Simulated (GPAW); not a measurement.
System: TaS₂, space group P6_3/mmc (No. 194).

Starting cell:
```xyz
6
Lattice="3.3385 0.0000 0.0000 -1.6693 2.8912 0.0000 0.0000 0.0000 12.5511" Properties=species:S:1:pos:R:3 pbc="T T T"
Ta    0.0000    0.0000    9.4133
Ta    0.0000    0.0000    3.1378
S     0.0000    1.9275    4.6874
S     1.6693    0.9637   10.9630
S     1.6693    0.9637    7.8637
S     0.0000    1.9275    1.5881
```

Calculation (GPAW 26.7.0): PAW DFT in plane waves, on a grid or in atomic orbitals, no spin polarisation; energies at scaled volumes of the given cell, shape and fractions fixed, counted from the fit's minimum, third-order Birch-Murnaghan fit. Level: BEEF-vdW.

| setting | value |
| --- | --- |
| k mesh | 6×6×2 |
| occupations | Fermi–Dirac |
| smearing width | 0.05 eV |
| potentials | GPAW PAW data sets (gpaw data 1.2.1) |
| wave cutoff | 600 eV |
| program settings | basis pw |

Predict the energy against volume. The volume takes the values 18.98, 19.38, 19.79, 20.19, 20.60, 21.00, 21.40 Å³/atom.

A third-order Birch–Murnaghan fit gives V0 = 20.66 Å³/atom, B0 = 121 GPa and B′ = 4.2. The energy is 59.57 meV/atom at volume 18.98 Å³/atom and 9.60 meV/atom at 21.40 Å³/atom; the lowest computed point is at volume 20.60 Å³/atom (0.07 meV/atom), in a single well.

| volume (Å³/atom) | energy (meV/atom) |
| --- | --- |
| 18.98 | 59.57 |
| 19.38 | 33.11 |
| 19.79 | 14.91 |
| 20.19 | 4.12 |
| 20.60 | 0.07 |
| 21.00 | 2.09 |
| 21.40 | 9.60 |

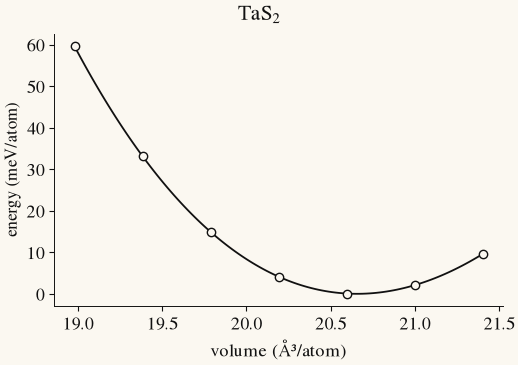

Limits of the calculation: coarse k mesh; the atomic fractions, and in a volume scan the shape, are frozen while scaling, which makes layered, chain and framework solids too stiff.

The BEEF-vdW equation of state behind this (6 atoms in its input) took 4 min of wall time on one thread of Intel Xeon Platinum 8488C (Sapphire Rapids). The host was shared with other jobs.
